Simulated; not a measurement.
A series of calculations on YSb

**1. Relaxation**

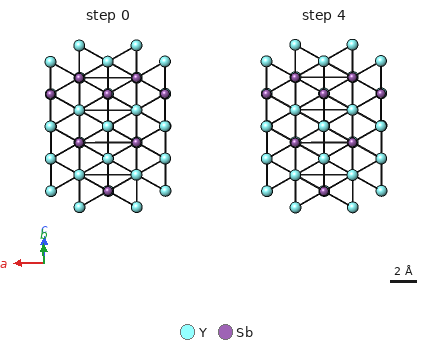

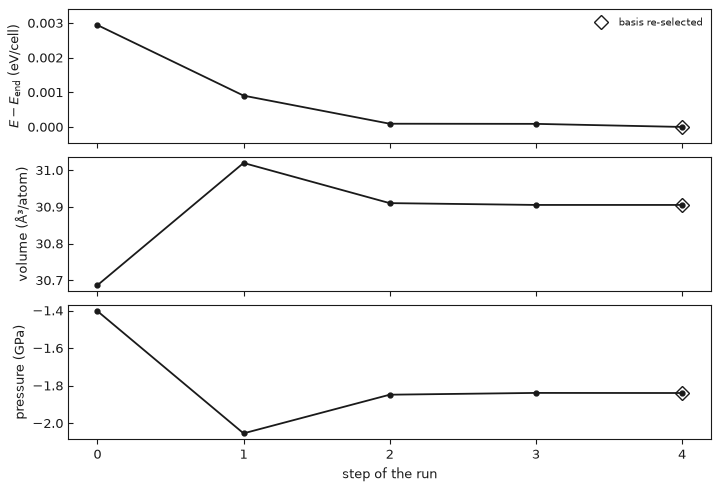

First and last geometry of a relaxation of a crystal of YSb (set up in I4/mmm), with the history of the run. The picture is a ball-and-stick view of the cell of the calculation, seen from a free direction.

Case: biaxial strain in the a-b plane of +2.0 %; c and atoms relaxed.

All numbers below come from DFT PBE, scalar-relativistic, plane waves, PAW.

The input:
```yaml
crystal:
  lattice:
    - [3.1641957669, 3.1641957669, 0.0]
    - [-3.1641957669, 3.1641957669, 0.0]
    - [0.0, 0.0, 6.1298537602]
  atoms:
    - { symbol: "Y", position: [0.5, 0.5, 0.0] }
    - { symbol: "Y", position: [0.0, 0.0, 0.5] }
    - { symbol: Sb, position: [0.0, 0.0, 0.0] }
    - { symbol: Sb, position: [0.5, 0.5, 0.5] }
basis:
  ecutwfc: 420
kpoints:
  mp_grid: { grid: [10, 10, 8] }
hamiltonian:
  xc: pbe
scf:
  occupations: { method: gaussian, width: 0.1 }
output:
  forces: true
  stress: true
  eigenvalues: true
relax:
  adjacent_minimum: "off"
  f_tol: 0.008
  max_steps: 40
  cell: { stress_tol: 0.015, fix: [a, b, gamma] }
```

Command:
```bash
dft run input.yaml --threads 1 --pin off --max-ram 1331MiB --backend cpu --events-out ev --progress --plain --runs-dir out
```

Q: Read the history and describe the run.

A: It converged. Over 3 accepted moves (4 points after the start) the energy falls by 2.9 meV per cell of the calculation. All forces vanish by symmetry, so only the cell relaxes. Pressure: −1.40 GPa at the start and −1.84 GPa at the end. The SCF was repeated once at an unchanged geometry on a basis and grid sized afresh for the cell, which shifted the energy by 0.1 meV per cell of the calculation at most. The atoms keep their places relative to the cell (all moves are under 0.005 Å). Cell: a = b unchanged at 4.475 Å, c 6.130 → 6.174 Å (+0.7 %). Volume +0.7 %. Among the contacts that change: Y1–Sb4 3.065 → 3.087 Å. The space group stays I4/mmm (No. 139). The run took of the order of 90 core-seconds on a shared host.

| step | E − E(0), meV/atom | pressure, GPa | volume, Å³/atom | note |
| --- | --- | --- | --- | --- |
| 0 | 0.00 | -1.40 | 30.686 |  |
| 1 | -0.51 | -2.05 | 31.020 |  |
| 2 | -0.71 | -1.85 | 30.910 |  |
| 3 | -0.71 | -1.84 | 30.905 |  |
| 4 | -0.74 | -1.84 | 30.905 | same geometry, new basis |

**2. Relaxation**

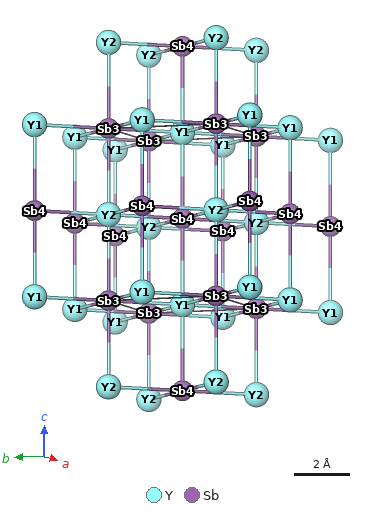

Crystalline YSb (set up in I4/mmm), before the relaxation. The picture is a ball-and-stick view of the cell of the calculation, seen from a free direction.

Case: biaxial strain in the a-b plane of -4.0 %; c and atoms relaxed.

The calculation used an electronic-structure code, DFT PBE, scalar-relativistic, plane waves, PAW.

Input file:
```yaml
crystal:
  lattice:
    - [2.9780666042, 2.9780666042, 0.0]
    - [-2.9780666042, 2.9780666042, 0.0]
    - [0.0, 0.0, 6.3532087555]
  atoms:
    - { symbol: "Y", position: [0.5, 0.5, 0.0] }
    - { symbol: "Y", position: [0.0, 0.0, 0.5] }
    - { symbol: Sb, position: [0.0, 0.0, 0.0] }
    - { symbol: Sb, position: [0.5, 0.5, 0.5] }
basis:
  ecutwfc: 420
kpoints:
  mp_grid: { grid: [10, 10, 8] }
hamiltonian:
  xc: pbe
scf:
  occupations: { method: gaussian, width: 0.1 }
output:
  forces: true
  stress: true
  eigenvalues: true
relax:
  adjacent_minimum: "off"
  f_tol: 0.008
  max_steps: 40
  cell: { stress_tol: 0.015, fix: [a, b, gamma] }
```

Run as
```bash
dft run input.yaml --threads 1 --pin off --max-ram 1331MiB --backend cpu --events-out ev --progress --plain --runs-dir out
```

What does the optimiser find from here?

Answer. Over 3 accepted moves (4 points after the start) the energy falls by 8.4 meV per cell of the calculation. All forces vanish by symmetry, so only the cell relaxes. The pressure goes from 4.62 to 5.42 GPa. At 1 point the geometry stayed and the basis and grid were re-selected for the new cell (energy shift of 0.2 meV per cell of the calculation at most each time). The atoms keep their places relative to the cell (all moves are under 0.005 Å). The drawn cell changes as follows: a = b unchanged at 4.212 Å, c 6.353 → 6.268 Å (−1.3 %); the volume changes by −1.3 %. Near-neighbour distances that change, for instance: Y1–Sb4 3.177 → 3.134 Å. The space group stays I4/mmm (No. 139). The run took of the order of 90 core-seconds on a shared host.

History of the run:

```csv
step,"E − E(0), meV/atom","pressure, GPa","volume, Å³/atom",note
0,0.00,4.62,28.173,
1,-1.49,5.89,27.590,
2,-2.13,5.38,27.812,
3,-2.14,5.41,27.796,
4,-2.09,5.42,27.796,"same geometry, new basis"
```

The end point in the same view:

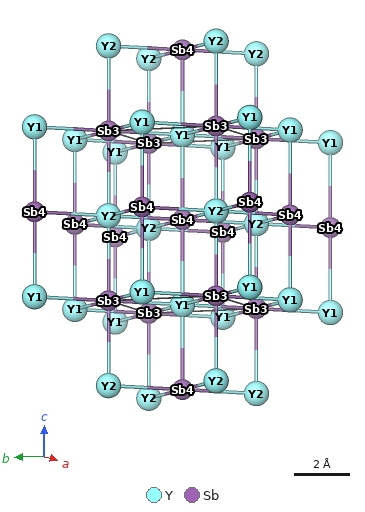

**3. Series**

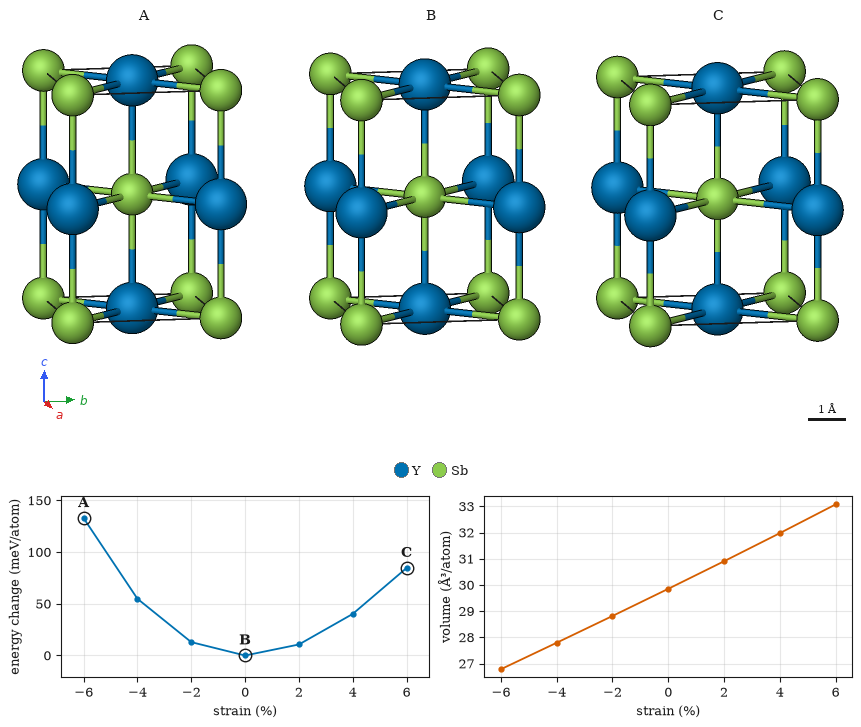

Members of a series of calculations on solid YSb (set up in Fm-3m), marked on the first curve. A ball-and-stick model of the cell of the calculation, seen slightly off an axis.

Computed with DFT PBE, scalar-relativistic, plane waves, PAW. Settings: plane-wave cutoff 420 eV; k-point mesh 10 × 10 × 8; occupations gaussian; smearing width 0.1 eV; no spin polarisation.

Q: Which kind of strain is it, and how does the structure respond?

A: Biaxial strain in the a–b plane, c and atoms relaxed. A (strain −6.0 %): energy change 133 meV/atom, volume 26.78 Å³ per atom. B (strain 0.0 %): energy change 0.0 meV/atom, volume 29.85 Å³ per atom. C (strain 6.0 %): energy change 84.6 meV/atom, volume 33.07 Å³ per atom. The rest compares A with C. The drawn cell changes as follows: a = b 4.124 → 4.650 Å (+12.8 %), c 6.300 → 6.118 Å (−2.9 %); the volume changes by +23.5 %. Near-neighbour distances before and after: Sb–Y 2.916 → 3.288 Å, Sb–Y 3.150 → 3.059 Å.
